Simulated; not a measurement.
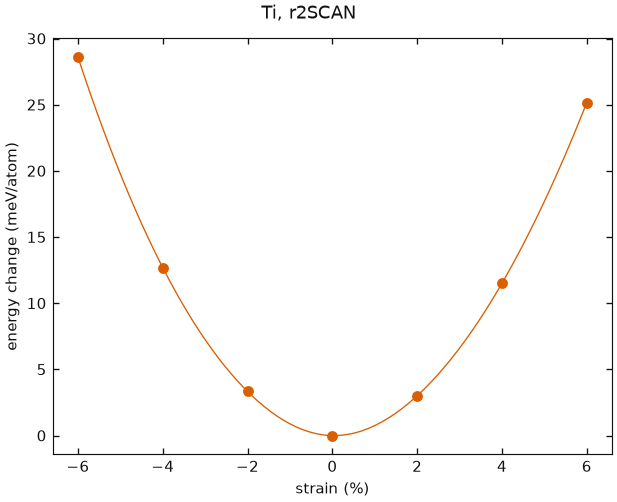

Plotted: energy change against strain for Ti, space group Fm-3m (No. 225).

Structure:
```
CELL_PARAMETERS angstrom
2.05515 2.05515 0.00000
-2.05515 2.05515 0.00000
0.00000 0.00000 4.11030
ATOMIC_POSITIONS crystal
Ti 0.00000 0.00000 0.00000
Ti 0.50000 0.50000 0.50000
```

How it was computed, with an electronic-structure code: energy, stress and cell of a relaxed crystal along a series of strains, atoms and what the cell freedom names relaxed within the symmetry; stress is positive in compression; plane waves with PAW datasets, Γ-centred k mesh; energies extrapolated to zero smearing. Level: r2SCAN, no spin polarisation.

| setting | value |
| --- | --- |
| wave cutoff | 500 eV |
| k mesh | 18×18×12 |
| occupations | Gaussian |
| smearing width | 0.1 eV |
| strain kind | stretch along c with a and b held |
| cell freedom | cell held, only c stretched |

From this curve and the settings, what does the calculation give for the c/a, stress xx and stress zz at the same points?

The c/a rises from 1.3294 at strain −6 % to 1.4991 at 6 %. The stress xx falls from 6.89 GPa at strain −6 % to −5.27 GPa at 6 %, and changes sign near 0 %. The stress zz falls from 8.94 GPa at strain −6 % to −7.34 GPa at 6 %, and changes sign near 0 %.

| strain (%) | c/a | stress xx (GPa) | stress zz (GPa) |
| --- | --- | --- | --- |
| −6 | 1.3294 | 6.89 | 8.94 |
| −4 | 1.3576 | 4.40 | 5.75 |
| −2 | 1.3859 | 2.07 | 2.88 |
| 0 | 1.4142 | −0.01 | 0.04 |
| 2 | 1.4425 | −1.88 | −2.64 |
| 4 | 1.4708 | −3.65 | −5.06 |
| 6 | 1.4991 | −5.27 | −7.34 |

Time and hardware: 7 timed runs behind this (r2SCAN single point; inputs of 2 atoms) needed 11 to 59 s of wall time each (median 45 s), on one thread of AMD EPYC (Zen 3) or Intel Xeon 6975P-C (Granite Rapids). Launch command: `dft run input.yaml --threads 1 --pin off --max-ram 2560MiB --backend cpu --events-out ev --progress --plain --runs-dir out`. The hosts were shared, and the program was a development build.
